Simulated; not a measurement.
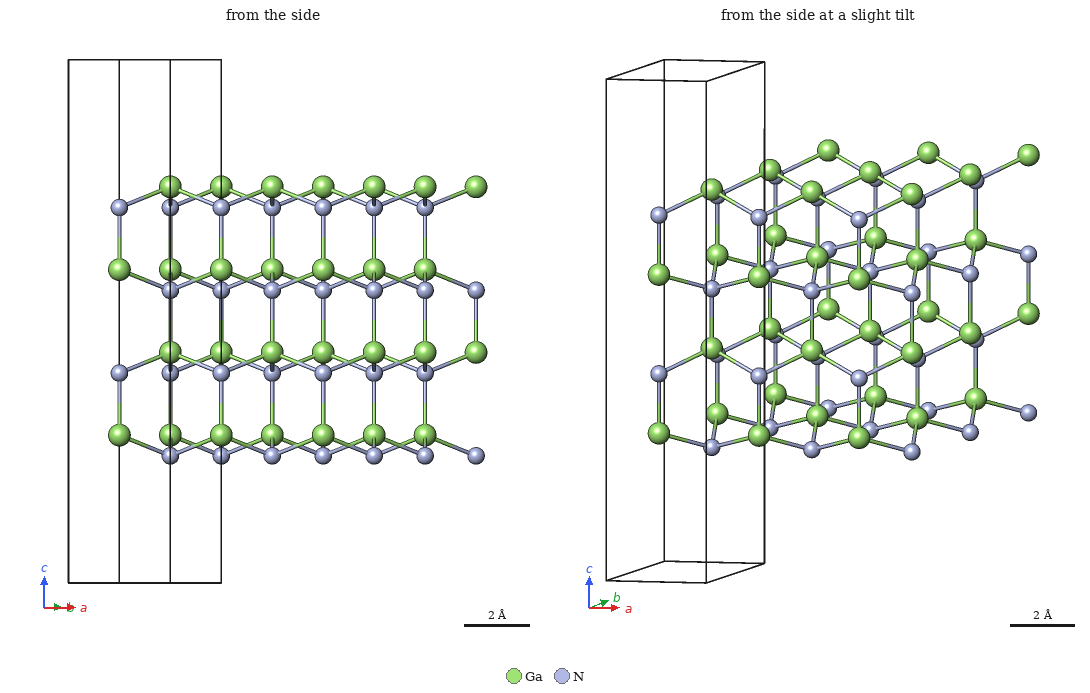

A ball-and-stick picture of a periodic slab, seen from the side and from the side at a slight tilt. The surface normal points up in side views; the box is the simulation cell. 3×3 cells are drawn in the plane, with atoms at the edges repeated.

The cell holds 4 Ga, 4 N.

### What is exposed at the top and at the bottom?

The top face ends in Ga, the bottom face in N. The faces differ, so the slab can carry a dipole.

### What is its extent along the surface normal?

About 8 Å from the lowest to the highest atom, with about 8 Å of vacuum to the next image.

### What is the stacking of atomic planes, top to bottom?

Eight planes: Ga / N / Ga / N / Ga / N / Ga / N.

Starting structure: a structure as deposited in the Crystallography Open Database. The crystal was then opened or pressed together across a cut. A calculation with the program used it as input.

At this level of theory the run's own cell isn't at rest (forces up to 2.2 eV/Å), so its distances can differ from those at equilibrium, the more so the softer the solid.

Time and hardware: the PBE single point behind this (8 atoms in its input) took 23 s on 2 threads of Intel Xeon Platinum 8259CL (Skylake/Cascade Lake), with a peak memory of 0.53 GiB. The host was shared, so the time is rough. The program was a development build.
